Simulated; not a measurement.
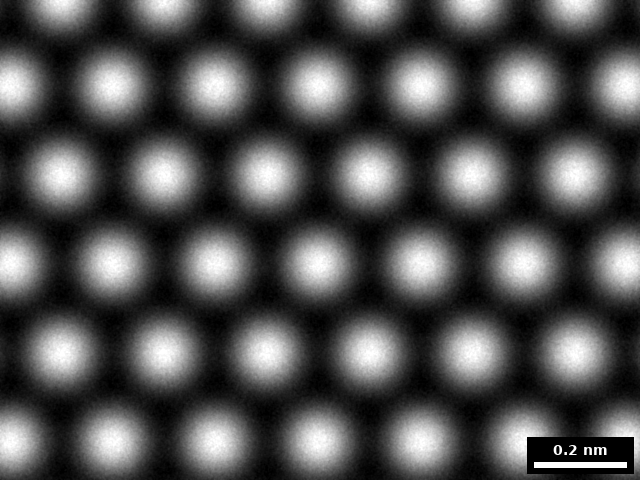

Z-contrast image of AlP (F-43m, No. 216). The image is simulated as a sum over atoms of Z^1.6, blurred by a 1.30 Å probe (no channelling). The probe carries 15 % of its weight in a tail 2.5 times as wide. Shot noise was added. Atomic positions: the end point of a relaxation with DFT, PAW plane waves, pbe.

```cif
data_structure
_symmetry_space_group_name_H-M 'F-43m'
_symmetry_Int_Tables_number 216
_cell_length_a 5.5070
_cell_length_b 5.5070
_cell_length_c 5.5070
_cell_angle_alpha 90.000
_cell_angle_beta 90.000
_cell_angle_gamma 90.000
_cell_volume 167.01
loop_
_atom_site_label
_atom_site_type_symbol
_atom_site_symmetry_multiplicity
_atom_site_Wyckoff_symbol
_atom_site_fract_x
_atom_site_fract_y
_atom_site_fract_z
_atom_site_occupancy
Al1 Al 4 a 0.00000 0.00000 0.00000 1
P1 P 4 d 0.25000 0.25000 0.75000 1
```

Question: Along which zone axis is the crystal seen: [110], [111], [221] or [210]? (Directions equivalent by symmetry count as one.)

Answer: [111]. The projected cells are 3.37 × 3.37 Å, 109° for [110]; 2.25 × 2.25 Å, 120° for [111]; 1.30 × 2.05 Å, 108° for [221]; 1.23 × 2.75 Å, 90° for [210], and the image repeats as the [111] one does.

The run behind this (2 atoms in its input) needed 12 s of wall time on 2 threads of Arm Neoverse V1, with a peak memory of 0.3 GiB. Launch command: `dft run input.yaml --threads 2 --pin off --max-ram 2560MiB --backend cpu --events-out ev --progress --plain --runs-dir out`. The host was shared with other jobs. The program was a development build.
